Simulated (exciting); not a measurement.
# W: 7 runs along one coordinate

System: W (Fm-3m, 1 atom in the cell).
Method: Kohn-Sham DFT of a periodic cell, PBE, all-electron LAPW+lo, shipped species files, no spin polarisation (exciting sodium).

The 7 runs differ only in the geometry, by an even scaling of the cell at fixed fractional positions. The structure derives from an entry of the Crystallography Open Database.

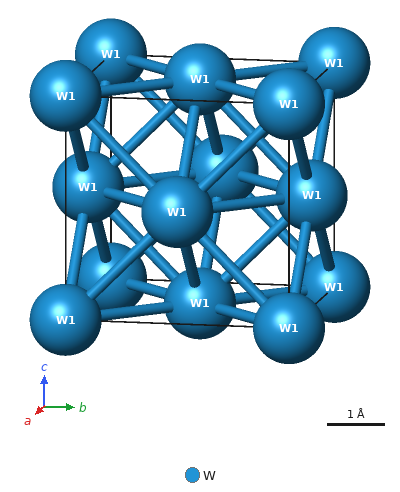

Figure 1. The structure of run 4 (ball-and-stick view of the cell 4 times as large as that of the calculation, set on its symmetry axes, seen slightly off an axis; atoms are numbered from 1 in the order of the input).

### Input of run 4
```
<input>
  <title>W</title>
  <structure speciespath="./" tshift="false">
    <crystal scale="1">
      <basevect>0.000000000000 3.836144032990 3.836144032990</basevect>
      <basevect>3.836144032990 0.000000000000 3.836144032990</basevect>
      <basevect>3.836144032990 3.836144032990 0.000000000000</basevect>
    </crystal>
    <species speciesfile="W.xml" rmt="2.3">
      <atom coord="0.000000000000 0.000000000000 0.000000000000"/>
    </species>
  </structure>
  <groundstate do="fromscratch" ngridk="11 11 11" rgkmax="9" gmaxvr="14" lmaxapw="10" lmaxmat="10" lmaxvr="8" xctype="GGA_PBE" stype="Fermi Dirac" swidth="0.00183747" nempty="12" ValenceRelativity="iora*" epsengy="1e-05" epspot="1e-05" maxscl="60" tforce="true" outputlevel="normal"/>
</input>
```

Command:
```bash
OMP_NUM_THREADS=1 exciting_smp
```

Run 2 has the same physical settings and fractional positions; its lattice vectors (Å) are:
```
   0.000000    2.002564    2.002564
   2.002564    0.000000    2.002564
   2.002564    2.002564    0.000000
```

### Results, with one run withheld

| run | volume per atom (Å³) | free energy per atom, from the lowest run given (meV) |
| --- | --- | --- |
| 1 | 15.727 | 32.08 |
| 2 | 16.062 | ? |
| 3 | 16.396 | 0.00 |
| 4 | 16.731 | 3.73 |
| 5 | 17.065 | 18.60 |
| 6 | 17.400 | 43.86 |
| 7 | 17.735 | 78.05 |

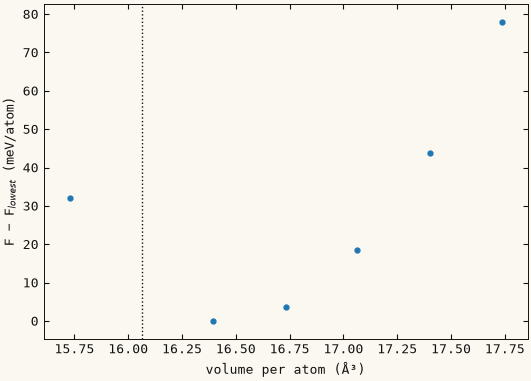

Figure 2. Free energy per atom of the runs given; the dotted line marks run 2.

Estimate the energy of run 2 from the others.

A cubic polynomial in V^(−2/3) (the Birch–Murnaghan form), fitted to the 6 runs given, misses them by at most 0.06 meV per atom. With x = V^(−2/3) − 0.15233 Å⁻², it reads F = 6.6243 − 6194.1 x + 1.3957e+06 x² + 2.129e+06 x³ (meV per atom). At run 2 it gives 8.95 meV per atom, and the run itself gives 9.28. The fit has its minimum at 16.461 Å³ per atom, where V d²F/dV² gives 291 GPa: the bulk modulus at this level, since symmetry fixes the shape and the positions.

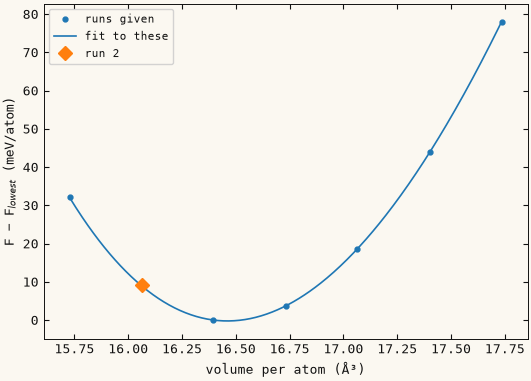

Figure 3. The fit and the withheld run.

### Some lines of the output (run 2)
```
[...]
 Total energy                               :    -16166.11928826
 Fermi energy                               :         0.54675385
 DOS at Fermi energy (states/Ha/cell)       :        25.60951223
 Absolute change in total energy   (target) :  0.148921E-03  ( 0.100000E-04)
 Total energy                               :    -16166.11927968
 Fermi energy                               :         0.54675383
 DOS at Fermi energy (states/Ha/cell)       :        25.60951622
 Absolute change in total energy   (target) :  0.858225E-05  ( 0.100000E-04)
 Total energy                               :    -16166.11927973
 Fermi energy                               :         0.54675382
 DOS at Fermi energy (states/Ha/cell)       :        25.60951623
 Absolute change in total energy   (target) :  0.581331E-07  ( 0.100000E-04)
 Total energy                               :    -16166.11928028
 DOS at Fermi energy (states/Ha/cell)       :        25.60951659
```

Notes: Spin–orbit coupling is left out, which matters for W.

Wall-clock times: PBE single point, 27 s; PBE equation of state (6 runs), 26 to 29 s each. They ran on one thread of Arm Neoverse V1. Each time covers all that its run computed. The hosts were shared, so the times are rough.
